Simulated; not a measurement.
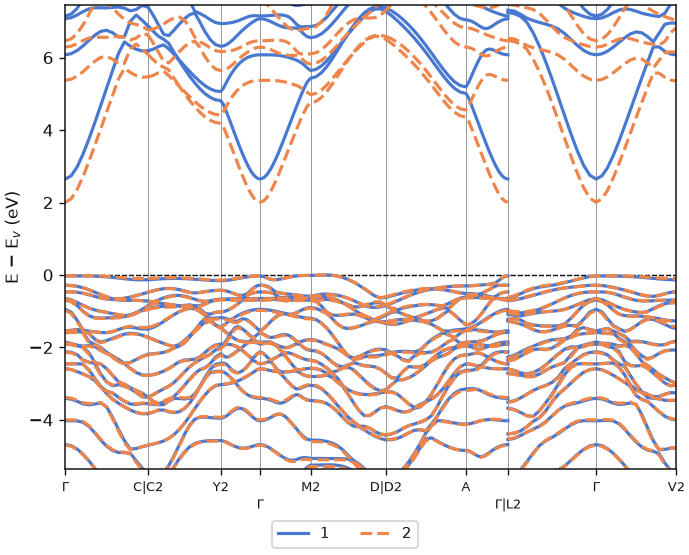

Band structures of Ga₂O₃, space group C2/m (No. 12), 10 atoms in the cell, by two methods on the same cell. Each is counted from its own valence-band top.

Q: Which curve is which? The methods: PBE, r2SCAN.

A: 1 is r2SCAN; 2 is PBE. r2SCAN gives a gap of 2.65 eV along the path and PBE gives a gap of 2.01 eV along the path.

Settings. r2SCAN: DFT r2SCAN, scalar-relativistic, plane waves, PAW, no spin polarisation, 10×10×6 k mesh, 500 eV cutoff. PBE: DFT PBE, scalar-relativistic, plane waves, PAW, no spin polarisation, 10×10×6 k mesh, 420 eV cutoff, Gaussian smearing of 0.02 eV.

Cost: of two timed runs behind this (inputs of 10 atoms), the shorter needed 2.6 min of wall time and the longer 4.4 min, on 2 threads of Arm Neoverse V2. The hosts were shared with other jobs. The program was a development build.
